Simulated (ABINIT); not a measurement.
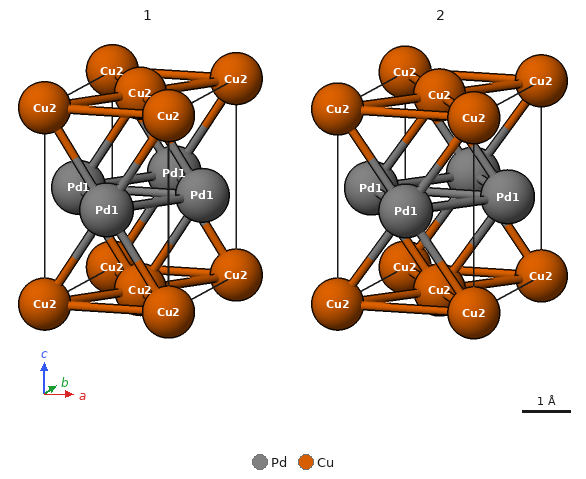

Two geometries of a crystal of CuPd (set up in Cmmm), drawn at one scale. One is the start of a relaxation, the other its converged end. The picture is a ball-and-stick view of the conventional cell (2 times the calculation's cell), seen slightly off an axis. Lengths and directions refer to the drawn axes.

All numbers below come from Kohn-Sham DFT of a periodic cell, LDA, PseudoDojo NC SR LDA v0.4.1 standard in ABINIT 10.8.3. Set-up: plane-wave cutoff 1252 eV; k-point mesh 8 × 8 × 5; occupations fermi-dirac; smearing width 0.05 eV; no spin polarisation.

Which of the two is the end point?

Answer. Structure 1 is the relaxed one. The run lets cell and atoms move. No atom moves by more than 0.005 Å relative to the cell. The drawn cell changes as follows: a 3.035 → 2.760 Å (−9.0 %), b 4.394 → 4.408 Å (+0.3 %), c 4.188 → 4.216 Å (+0.7 %); the volume changes by −8.1 %. Some distances before and after: Pd1–Pd1 3.035 → 2.760 Å, Cu2–Cu2 3.035 → 2.760 Å, Cu2–Cu2 (another image) 2.670 → 2.601 Å, Pd1–Pd1 (another image) 2.670 → 2.601 Å. The space group stays Cmmm (No. 65). The energy falls by 0.119 eV per cell of the calculation in 17 geometry steps. All forces vanish by symmetry, so only the cell relaxes. Pressure: −14.02 GPa at the start and 0.00 GPa at the end. At step 8 the optimiser overshot: the energy rose above the start, and later steps came back.

Timing: the LDA cell relaxation behind this (2 atoms in its input) took 16 min on 4 MPI ranks of Intel Xeon Platinum 8375C (Ice Lake). Command: `mpirun --bind-to none -np 4 abinit run.abi > log 2>&1`. The host was shared, so the time is rough.
